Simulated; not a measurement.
## Single-point calculation of Al12Ga13N24 (charge +1) (part 1 of 2)

The run: single-point calculation of Al12Ga13N24 (defect cell, 49 atoms in the cell, total charge +1). Method and program: DFT PBE, scalar-relativistic, plane waves, PAW, spin-polarised.

The structure derives from a Materials Project entry.

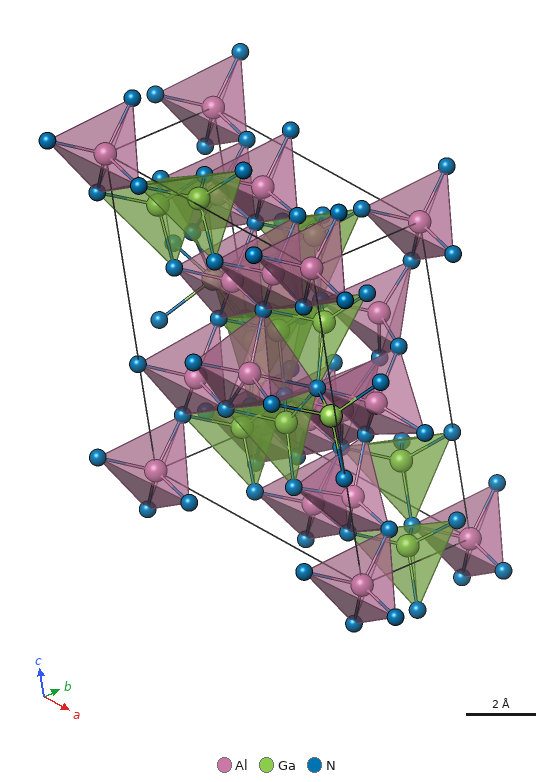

Fig. 1: The structure as given in the input (polyhedral view of the cell of the calculation, seen slightly off an axis; polyhedra are completed across the faces of the cell).

Summary

| quantity | value |
| --- | --- |
| outcome | converged |
| electrons treated | 324 |
| free energy | −64891.0945 eV |
| Fermi energy | 10.773 eV |
| gap on the k-point mesh | 1.29 eV |
| net moment of the cell | 0.00 μB |
| integrated absolute moment | 0.00 μB |
| largest force (length of the vector) | 1.375 eV/Å |
| hardware | 4 threads of Arm Neoverse V1, 24 GiB of memory available, shared host |
| wall time | 3.8 min (CPU time 15 min) |
| peak memory | 3.1 GiB |

Notes

Warnings of the run: starting moments were lost or changed.

Input file
```yaml
crystal:
  lattice:
    - [-4.717924, 2.723895, 5.096894]
    - [4.717924, -2.723895, 5.096894]
    - [4.717924, 8.171684, -5.096893]
  atoms:
    - { symbol: Al, position: [0.4992223038, 0.5024780554, 0.0015384354] }
    - { symbol: Al, position: [0.9977157199, 1.0009716033, -0.0014658818] }
    - { symbol: Al, position: [0.8252993742, 0.3260108202, 0.1674954595] }
    - { symbol: Al, position: [0.3388316042, 0.8405257089, 0.1605716777] }
    - { symbol: Al, position: [0.1757245216, 0.1867168937, 0.3292657958] }
    - { symbol: Al, position: [0.6438301742, 0.6484569706, 0.3282083912] }
    - { symbol: Al, position: [0.5534008593, 1.0426680699, 0.5000120803] }
    - { symbol: Al, position: [0.9668754639, 0.4235964205, 0.4999915673] }
    - { symbol: Al, position: [0.8156463882, 0.8202716392, 0.6718842326] }
    - { symbol: Al, position: [0.3464969656, 0.3575004461, 0.6707817869] }
    - { symbol: Al, position: [0.1578342101, 0.6585084669, 0.8325838474] }
    - { symbol: Al, position: [0.6783219998, 0.1800226892, 0.8395113188] }
    - { symbol: Ga, position: [0.2368754038, 0.4199373939, 0.1605042985] }
    - { symbol: Ga, position: [0.7512520304, 0.9151088648, 0.1679328691] }
    - { symbol: Ga, position: [0.5765327277, 0.2540042801, 0.3223738509] }
    - { symbol: Ga, position: [0.1382044884, 0.8028550993, 0.3399671519], spin: 0.2 }
    - { symbol: Ga, position: [0.9354570684, 0.0671180784, 0.5000172856], spin: 0.2 }
    - { symbol: Ga, position: [0.402263112, 0.5976379863, 0.50001784] }
    - { symbol: Ga, position: [0.2983670849, 0.9629811632, 0.6601009738], spin: 0.2 }
    - { symbol: Ga, position: [0.7541985965, 0.4316696851, 0.6776728614] }
    - { symbol: Ga, position: [0.5763746673, 0.7594640074, 0.8395494326] }
    - { symbol: Ga, position: [0.0833567234, 0.2471717237, 0.8321073639] }
    - { symbol: Ga, position: [0.913860806, 0.5885285632, 0.0064642357] }
    - { symbol: Ga, position: [0.4074285447, 0.0820786216, -0.0063994929] }
    - { symbol: "N", position: [0.0495183742, 0.2276531107, 0.159744845] }
    - { symbol: "N", position: [0.5600759304, 0.7229596987, 0.1700182539] }
    - { symbol: "N", position: [0.3860784129, 0.0608908569, 0.3246551532] }
    - { symbol: "N", position: [0.8400692517, 0.4965248139, 0.3445740561], spin: 0.2 }
    - { symbol: "N", position: [0.7507477704, 0.86948311, 0.5000481922], spin: 0.2 }
    - { symbol: "N", position: [0.2179838387, 0.3967888937, 0.5000116581] }
    - { symbol: "N", position: [-0.0045682834, 0.6518570926, 0.6554996675], spin: 0.2 }
    - { symbol: "N", position: [0.5614388367, 0.2362359163, 0.6753847448] }
    - { symbol: "N", position: [0.3898144043, 0.5679405994, 0.8403274776] }
    - { symbol: "N", position: [0.8901118211, 0.0529777278, 0.8300665643] }
    - { symbol: "N", position: [0.7243603382, 0.3969300154, 0.0075157449] }
    - { symbol: "N", position: [0.2168783691, 0.8894318411, -0.0074364616] }
    - { symbol: "N", position: [0.3134143141, 0.3172723247, -6.17121e-05] }
    - { symbol: "N", position: [0.8134937804, 0.8173680471, 0.0001143459] }
    - { symbol: "N", position: [0.6359517382, 0.1343157001, 0.1568026692] }
    - { symbol: "N", position: [0.1541333785, 0.6581196151, 0.1628236426] }
    - { symbol: "N", position: [0.987582009, 1.0099080282, 0.3295167514] }
    - { symbol: "N", position: [0.4560718478, 0.4756828899, 0.3312920901] }
    - { symbol: "N", position: [0.3810254291, 0.8521887509, 0.4999789587] }
    - { symbol: "N", position: [0.7692660185, 0.2564455218, 0.5000097852] }
    - { symbol: "N", position: [0.6247516153, 0.6444094344, 0.6687461101] }
    - { symbol: "N", position: [0.1580750456, 0.1804540757, 0.6705144332] }
    - { symbol: "N", position: [0.9791649627, 0.4775071919, 0.843269169] }
    - { symbol: "N", position: [0.4913784446, 0.9953590095, 0.837265195] }
    - { symbol: Ga, position: [1.0110476574, 0.7410932201, 0.5001381618], spin: 0.2 }
magnetization:
  spin_polarized: true
total_charge: 1
basis:
  ecutwfc: 420
  fft_grid_basis: typed
kpoints:
  mp_grid: { grid: [2, 2, 2] }
hamiltonian:
  xc: pbe
scf:
  occupations: { method: gaussian, width: 0.05 }
output:
  forces: true
  stress: false
  eigenvalues: true
  bader: true
  write_density: true
  volumetric_format: npy
  populations: true
```

Launch command:
```bash
dft run input.yaml --threads 4 --pin off --max-ram 10240MiB --backend cpu --events-out ev --progress --plain --runs-dir out
```

Output
```
Engine: dft, aarch64-unknown-linux-gnu
Pseudopotentials: kind: paw
Pseudopotential: Al, paw, valence charge 3, recommended cutoff 420 eV (normal), Al.paw
Pseudopotential: Ga, paw, valence charge 13, recommended cutoff 420 eV (normal), Ga.paw
Pseudopotential: N, paw, valence charge 5, recommended cutoff 420 eV (normal), N.paw
Functional definition: PBE
  parameter kappa = 0.804
  parameter beta = 0.06672455060314922
  exchange = pbe_x(kappa = kappa, mu = beta*pi^2/3)
  correlation = pbe_c(beta = beta)
Crystal: 49 atoms, lattice volume = 524.007 Å³
Basis set: ecut = 420 eV, 10241 PW (Γ), exchange–correlation on 100×100×144 points (8 copies of the dense FFT grid, shifted against one another)
Bands: 212, of which v1, the nominal top of the filled ones, is band 162 counted from 1 (161 counted from 0)
Symmetry: 1 space group operations
Space group: P1 (ITA 1), of the structure as read, at distance tolerance 8.1e-5 Å
Magnetic group: BNS 1.1 (UNI 1), of the structure as read, at distance tolerance 8.1e-5 Å
k-points: 8
Non-local potential: Al, projectors of the file, l = 0: 2, l = 1: 2, l = 2: 1
Non-local potential: Ga, projectors of the file, l = 0: 2, l = 1: 2, l = 2: 3, l = 3: 1
Non-local potential: N, projectors of the file, l = 0: 2, l = 1: 2, l = 2: 1
PAW form: soft (Blöchl's): semilocal exchange-correlation on the pseudo side does not see the compensation charge
PAW one-centre angular grid: Al, 110 points (default); XC on 64 Gauss nodes
PAW one-centre angular grid: Ga, 590 points (default); XC on 64 Gauss nodes
PAW one-centre angular grid: N, 110 points (default); XC on 64 Gauss nodes
Initial density: superposition of atomic densities (chi_scale 0.1, normalization cell, long waves kept (reshape's long-wave potential 0.36 eV rms))
Starting moments: Σ|m| = 1.4 μB on 7 of 49 sites
Initial wavefunctions: pseudopotential atomic-orbital guess
Functional: x = pbe(κ = 0.804, μ = 0.2195149727645171), c = pbe(β = 0.06672455060314922)
SCF iter   1: F=—  HF=-64917.702932 eV  |F-HF|=—  |Δ(HF+E_count)|=         —  Δρ=6.69e-2 (↑6.16e-2 ↓6.69e-2)  dr2=8.66e1  dr2_m=3.82e-1  M=0.000 μB ∫|m|=0.183 μB  β_m=0.30  ethr=3.10e-3  ⟨swp⟩=5.9  Hψ=12941  notcnv=0  defer=116
preconditioner: auto → Resta (q_TF=auto, 2.518 Å⁻¹)  ε∞=4.0  [insulator: Δε(μ)=1.878 eV  Ē_g=16.825 eV  σ=0.050 eV  W_gap=1.00  n_scr=134 (ndim 8)  ℏωp=29.2 eV  f_vac=0.000  D(μ)=0.00/eV (n_scr^D=0)  ε∞_Penn≈4.0]
spin=Collinear: Resta preconditioning applied to the charge; magnetization (m = ρ↑ − ρ↓) channel mixes plain (no charge-response kernel on spin).
SCF iter   2: F=—  HF=-64898.683245 eV  |F-HF|=—  |Δ(HF+E_count)|=    1.90e1  Δρ=3.71e-2 (↑3.33e-2 ↓3.71e-2)  dr2=2.53e1  dr2_m=1.91e-1  M=0.000 μB ∫|m|=0.147 μB  β_m=0.30  ethr=3.10e-3  ⟨swp⟩=2.0  Hψ=6383  notcnv=0  defer=720
SCF iter   3: F=—  HF=-64891.794781 eV  |F-HF|=—  |Δ(HF+E_count)|=    6.89e0  Δρ=1.69e-2 (↑1.59e-2 ↓1.69e-2)  dr2=3.50e0  dr2_m=9.52e-2  M=0.000 μB ∫|m|=0.131 μB  β_m=0.30  ethr=3.10e-3  ⟨swp⟩=3.1  Hψ=5398  notcnv=0  defer=720
SCF iter   4: F=—  HF=-64891.017606 eV  |F-HF|=—  |Δ(HF+E_count)|=   7.77e-1  Δρ=4.94e-3 (↑4.94e-3 ↓4.21e-3)  dr2=1.66e-1  dr2_m=4.86e-2  M=0.000 μB ∫|m|=0.092 μB  β_m=0.30  ethr=1.08e-3  ⟨swp⟩=3.5  Hψ=6542  notcnv=0  defer=696
SCF iter   5: F=—  HF=-64891.056495 eV  |F-HF|=—  |Δ(HF+E_count)|=   3.89e-2  Δρ=3.61e-3 (↑3.61e-3 ↓2.83e-3)  dr2=7.71e-2  dr2_m=2.47e-2  M=0.000 μB ∫|m|=0.072 μB  β_m=0.30  ethr=5.13e-5  ⟨swp⟩=2.0  Hψ=2758  notcnv=0  defer=696
SCF iter   6: F=—  HF=-64891.088623 eV  |F-HF|=—  |Δ(HF+E_count)|=   3.21e-2  Δρ=1.93e-3 (↑1.93e-3 ↓1.53e-3)  dr2=5.34e-3  dr2_m=1.26e-2  M=0.000 μB ∫|m|=0.057 μB  β_m=0.30  ethr=2.38e-5  ⟨swp⟩=3.0  Hψ=5392  notcnv=0  defer=696
SCF iter   7: F=—  HF=-64891.091740 eV  |F-HF|=—  |Δ(HF+E_count)|=   3.12e-3  Δρ=1.23e-3 (↑1.23e-3 ↓1.16e-3)  dr2=1.51e-3  dr2_m=6.51e-3  M=0.000 μB ∫|m|=0.045 μB  β_m=0.30  ethr=1.65e-6  ⟨swp⟩=2.0  Hψ=3856  notcnv=0  defer=696
Mixer restart at iter 7: flushing history
spin-set hold released at iteration 7 (site moments contracting): the magnetisation degrees of freedom join the quasi-Newton model from the next iteration; the mixer history was flushed
SCF iter   8: F=—  HF=-64891.092658 eV  |F-HF|=—  |Δ(HF+E_count)|=   9.18e-4  Δρ=8.83e-4 (↑8.83e-4 ↓8.41e-4)  dr2=8.05e-4  dr2_m=3.38e-3  M=0.000 μB ∫|m|=0.036 μB  β_m=0.65  ethr=4.67e-7  ⟨swp⟩=2.0  Hψ=2867  notcnv=0  defer=696
SCF iter   9: F=—  HF=-64891.094143 eV  |F-HF|=—  |Δ(HF+E_count)|=   1.49e-3  Δρ=8.62e-5 (↑8.09e-5 ↓8.62e-5)  dr2=5.97e-5  dr2_m=2.19e-5  M=0.000 μB ∫|m|=0.008 μB  β_m=0.77  ethr=2.48e-7  ⟨swp⟩=2.0  Hψ=5288  notcnv=0  defer=696
SCF iter  10: F=—  HF=-64891.094534 eV  |F-HF|=—  |Δ(HF+E_count)|=   3.91e-4  Δρ=4.46e-5 (↑4.46e-5 ↓3.85e-5)  dr2=2.06e-5  dr2_m=4.12e-6  M=0.000 μB ∫|m|=0.003 μB  β_m=0.82  ethr=1.84e-8  ⟨swp⟩=2.0  Hψ=5980  notcnv=0  defer=696
SCF iter  11: F=—  HF=-64891.094546 eV  |F-HF|=—  |Δ(HF+E_count)|=   1.14e-5  Δρ=1.46e-5 (↑1.45e-5 ↓1.46e-5)  dr2=3.92e-6  dr2_m=1.16e-7  M=0.000 μB ∫|m|=0.001 μB  β_m=0.74  ethr=6.35e-9  ⟨swp⟩=2.0  Hψ=5288  notcnv=0  defer=696
SCF iter  12: F=—  HF=-64891.094546 eV  |F-HF|=—  |Δ(HF+E_count)|=   4.00e-8  Δρ=4.24e-6 (↑3.81e-6 ↓4.24e-6)  dr2=3.79e-7  dr2_m=4.38e-9  M=0.000 μB ∫|m|=0.000 μB  β_m=0.74  ethr=1.21e-9  ⟨swp⟩=2.0  Hψ=5280  notcnv=0  defer=696
SCF iter  13: F=—  HF=-64891.094546 eV  |F-HF|=—  |Δ(HF+E_count)|=   8.79e-8  Δρ=1.57e-6 (↑1.39e-6 ↓1.57e-6)  dr2=3.47e-8  dr2_m=1.06e-9  M=0.000 μB ∫|m|=0.000 μB  β_m=0.87  ethr=3.09e-11  ⟨swp⟩=12.6  Hψ=17004  notcnv=0
SCF iter  14: F=-64891.094546 eV  HF=-64891.094546 eV  |F-HF|=1.01e-8  |Δ(HF+E_count)|=   2.61e-8  Δρ=9.11e-7 (↑9.11e-7 ↓7.07e-7)  dr2=1.39e-8  dr2_m=2.41e-10  M=0.000 μB ∫|m|=0.000 μB  ethr=1.07e-11  ⟨swp⟩=3.1  Hψ=8730  notcnv=0
SCF 1 converged in 14 iterations: F = -64891.094546 eV  dr2 = 1.39e-8
  greatest PAW one-centre occupation: 0.996 electrons in one spin orbital (limit 2), on the Ga atom at site 19 (counted from 0), in its partial waves of l = 2
```

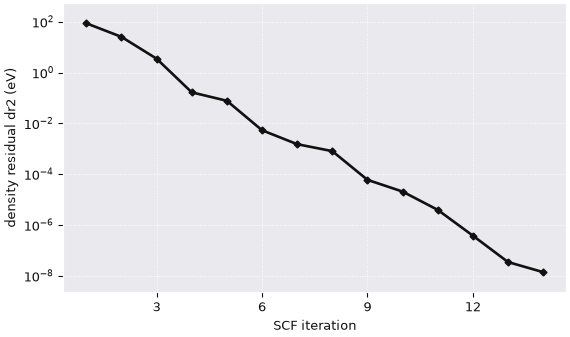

Fig. 2: Convergence of the self-consistent field: density residual dr2 against the SCF iteration. The residual falls at every step.

```
WARN: the starting moments were not kept: the SCF closed with an absolute magnetisation of 2.4e-5 μB, where they sum to 1.4 μB in size (7 sites). That is at most 0.1 of that sum. Measured as dr2_m measures the in/out step, that magnetisation stands 5.6e-11 eV from none, at or under the dr2_threshold of 1.0e-7 eV: it is no larger than a step whose dr2_m would equal this threshold. The system may hold no moment; this SCF shows only that its start led to no more than that. To try another start: raise the starting moments (crystal.atoms[].spin, magnetization.per_species, magnetization.initial_magnetization, or on a non-collinear deck that types none of these the spinor_matrix: blocks that start its atoms; where the total moment is fixed, keep their sum and leave initial_magnetization as it is; typed ones take the place of any that the run laid by itself, positive ones on a crystal's lanthanoids without a Hubbard term where scf.initial_density.shell_occupations: [] is typed) or, if the notice of its spin-set hold's release reads "site moments contracting" or "site moments show no strong build", lengthen the hold (scf.mixing.spin_hold: { on: { confirm: 4 } }). Each may lead to a state that holds a moment. A second SCF, from the converged charge density, with the starting moments and any scf.initial_density.shell_occupations laid on it anew, would have followed, and was not run: the deck does not ask for one (magnetization.retry_lost_moments is false, the default). To let it run, set magnetization.retry_lost_moments: true and run the deck again, where that key's refused combinations let it; where memory then withholds it, that run's warning says so.
SCF converged after 14 iterations
Magnetization: 0.0000 μB (162.0000 up, 162.0000 down)
Absolute magnetization: 0.0000 μB (∫|ρ↑−ρ↓|, with the PAW one-centre terms)
Spin contamination: 0.0000 ħ² per cell (⟨S²⟩ above its minimum at these occupations)
Per-site moments (μB) at R_I (Å): [(1.1431641410562812e-9, 0.7767066537256333), (1.2081655955234476e-9, 0.7766895957574353), (9.293871871131755e-8, 0.773203457991888), (-4.1374544434568377e-10, 0.7766266023734012), (4.8624857524861105e-9, 0.7682494185165774), (1.879905364028046e-7, 0.7653268489879602), (7.895887358245149e-8, 0.7639052581537494), (1.626264870858246e-7, 0.7699838264290985), (1.8833623837673208e-7, 0.7653407622522088), (4.803733032038522e-9, 0.7682496945149931), (9.342110641322784e-8, 0.7732218587016886), (-4.4564931953135584e-10, 0.7766363129040155), (-3.861499311748038e-9, 0.7898288905897762), (-4.511833925436375e-9, 0.7897950268592445), (-1.445465638410193e-8, 0.7914114659419285), (-2.7839786870647774e-8, 0.7849102970865364), (4.1016643949741236e-8, 0.7884911031586066), (-1.2790783873680737e-8, 0.7904429848922877), (-2.9572903575026364e-8, 0.7849188336260016), (-1.4457538580579152e-8, 0.7914601948898593), (-3.905518991881895e-9, 0.7898128702536602), (-4.464492793280139e-9, 0.7897830711704531), (-4.829291558108797e-9, 0.7883491583772445), (-4.810583107172669e-9, 0.7883798546294835), (3.600771090115863e-8, 0.778011098400406), (7.913325932443147e-8, 0.7769469653560982), (6.728206817697385e-8, 0.7785735364357004), (-3.0206489242464997e-6, 0.773203457991888), (-3.60238608567452e-6, 0.787929072109712), (1.053652380975569e-7, 0.7825590342536147), (-3.0434877372865005e-6, 0.7732218587016886), (6.807378075900899e-8, 0.7785981410763672), (3.640663125099246e-8, 0.7779931907552103), (7.900628521421776e-8, 0.7769489909727141), (3.423377700130126e-8, 0.7809156476319484), (3.3677494955670365e-8, 0.7809374424920457), (-3.609707753466009e-10, 0.7767066537256333), (-9.114326983305178e-10, 0.7766895957574353), (1.0091415203503211e-7, 0.7797785892788541), (2.254740490890075e-7, 0.7766266023734012), (3.103881178117203e-7, 0.7682494185165774), (1.174173216594338e-7, 0.7653268489879602), (4.855319703712556e-7, 0.7639052581537494), (4.000097857283074e-7, 0.7699838264290985), (1.1680683819415769e-7, 0.7653407622522088), (3.0243247906040757e-7, 0.7682496945149931), (9.936285266176435e-8, 0.7797891361119564), (2.2537434204074598e-7, 0.7766363129040155), (2.13913926304593e-7, 0.832078733028509)]
Free energy (F): -64891.094546 eV
Harris-Foulkes:  -64891.094546 eV  (|F-HF|=1.01e-8)
Internal energy: -64891.094546 eV  (E = F + TS)
E sigma→0 (E₀):  -64891.094546 eV
Fermi energy:    10.773000 eV
--- Per-component energies (eV) ---
  E_band       = 115.112851
  E_kinetic    = 5011.622913
  E_local      = -32468.407510  (includes V_loc(G=0)·N_el)
  E_nonlocal   = 6782.098117
  E_hartree    = 14842.992786
  E_xc         = -2839.278229
  E_vxc        = -2966.923518  (∫ρ·V_xc dr)
  E_paw        = -34569.847290  (= ΣΔE_a)
  E_vpaw       = -5929.264292  (= ΣTr[D̂ρ^β])
  E_aug_tail   = 0.001317  (compensation charges beyond the density's cutoff)
  E_ewald      = -21650.276649
  E_smearing   = -0.000000  (= −TS)
  E_closure    = 0.000000  (closes the sum)
  E_deformation_potential = 18.205555  (in the stress; not in F)
  Σ components = -64891.094546   (vs F -64891.094546, Δ=0.00e0)
--- Forces (eV/Å), atoms counted from 1 ---
  atom   1  Al    -0.03271642     0.00409144     0.00684507
  atom   2  Al    -0.01927003     0.02727912     0.00768053
  atom   3  Al    -0.34671909    -0.30984905    -0.03199414
  atom   4  Al    -0.02237775    -0.05569369     0.23657221
  atom   5  Al    -0.17417203    -0.04819938     0.26695466
  atom   6  Al     0.14854678    -0.32766271    -0.19104566
  atom   7  Al     0.14985473    -0.08594423     0.37657066
  atom   8  Al    -0.19663793     0.11648119    -0.11436018
  atom   9  Al     0.35939717     0.03406683    -0.19240335
  atom  10  Al    -0.04428267     0.17361780     0.26541328
  atom  11  Al     0.09585457     0.45350341    -0.03296930
  atom  12  Al     0.03614748     0.04702890     0.23723628
  atom  13  Ga    -0.25971800    -0.01061698    -0.07157149
  atom  14  Ga    -0.03356245    -0.31006334    -0.10226562
  atom  15  Ga     0.00414450    -0.13940040    -0.32949809
  atom  16  Ga    -0.08991615    -0.33671542     1.20705058
  atom  17  Ga     0.37559567    -0.21583998     0.01292766
  atom  18  Ga    -0.45925617     0.26309734    -0.01140976
  atom  19  Ga     0.24662166     0.24263371     1.20843157
  atom  20  Ga     0.12081156     0.06609328    -0.32866509
  atom  21  Ga    -0.12144903     0.23129072    -0.07032302
  atom  22  Ga     0.25287574     0.18448425    -0.10125889
  atom  23  Ga     0.02582026    -0.22035065    -0.08691107
  atom  24  Ga     0.20582244     0.08818943    -0.08654948
  atom  25  N      0.15886110     0.12225304    -0.04827630
  atom  26  N      0.03653509     0.12612461     0.00521165
  atom  27  N     -0.01640230     0.14834562    -0.17149087
  atom  28  N      0.29142654     0.14006846     1.11431004
  atom  29  N     -0.22418822     0.13010395     0.08428234
  atom  30  N      0.22355025    -0.12763714    -0.13149307
  atom  31  N      0.02468324    -0.32222660     1.11444670
  atom  32  N     -0.13674464    -0.05862762    -0.17087488
  atom  33  N     -0.02702562    -0.19991582    -0.04844388
  atom  34  N     -0.09190956    -0.09665109     0.00401807
  atom  35  N     -0.02592531     0.07700638    -0.00961710
  atom  36  N     -0.08096871    -0.01715308    -0.00922466
  atom  37  N     -0.00024738    -0.05075458    -0.02258057
  atom  38  N      0.04355583     0.02486066    -0.02280361
  atom  39  N      0.11920662     0.16780486     0.13873160
  atom  40  N      0.49972173     0.37771182    -0.48301597
  atom  41  N     -0.51452053     0.53920926    -0.64306644
  atom  42  N      0.02215674     0.10508887     0.09254515
  atom  43  N      0.30917597    -0.17496973    -0.92029755
  atom  44  N     -0.01181033     0.00739677     0.30989822
  atom  45  N     -0.07933153    -0.06873670     0.09230666
  atom  46  N     -0.72467868     0.17818290    -0.64096026
  atom  47  N     -0.08550584    -0.18782449     0.13846853
  atom  48  N     -0.07869923    -0.62367157    -0.48208234
  atom  49  Ga     0.14766045    -0.08750614    -1.36442431
  max |Σ_I F_I| component: 2.45e-5 eV/Å
--- Band table (eV; the first three rows and the last of 16) ---
```
